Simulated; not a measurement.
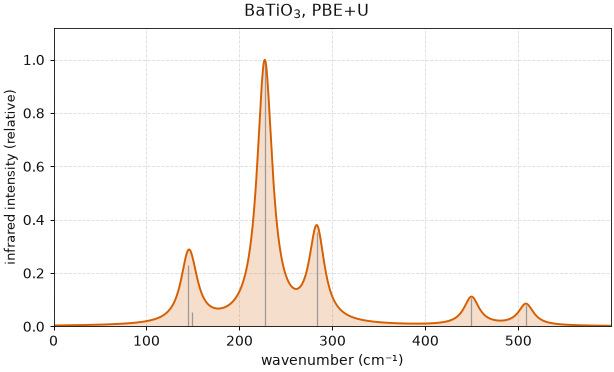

Infrared spectrum of the zone-centre phonons for BaTiO₃, space group R3m (No. 160). Lines are broadened by Lorentzians of 20 cm⁻¹ full width; the spectrum is scaled to its strongest line. These are zero-field (TO) frequencies; inactive modes don't show.

The strongest infrared line is at 227.2 cm⁻¹, followed by 283.2 (35 % of it), 145.0 (23 % of it) and 449.6 (11 % of it).

Calculation: infrared-active and silent optical phonons at the zone centre of an insulator with atoms at rest in the given cell, intensity summed over the level, zero macroscopic field, imaginary frequencies are negative; PAW. Level: PBE+U, no spin polarisation. Hubbard U_eff: Ti d 4 eV.

wave cutoff 420 eV; k mesh 6×6×6; occupations fixed; volume relative to the relaxed cell 1.02.

The given structure:
```
Ba Ti O
1.0
     2.87721    1.66116    2.36504
    -2.87721    1.66116    2.36504
     0.00000   -3.32232    2.36504
Ba Ti O
1 1 3
Direct
  0.00448 0.00448 0.00448
  0.51591 0.51591 0.51591
  0.48938 0.48938 0.97955
  0.48938 0.97955 0.48938
  0.97955 0.48938 0.48938
```

Run time: the PBE+U phonon run behind this took 4.2 min of wall time on 2 threads of Arm Neoverse V1, with a peak memory of 1.3 GiB. Launch command: `dft run input.yaml --threads 2 --pin off --max-ram 7168MiB --backend cpu --events-out ev --progress --plain --runs-dir out`. The host was shared, so the time is rough. The program was a development build.
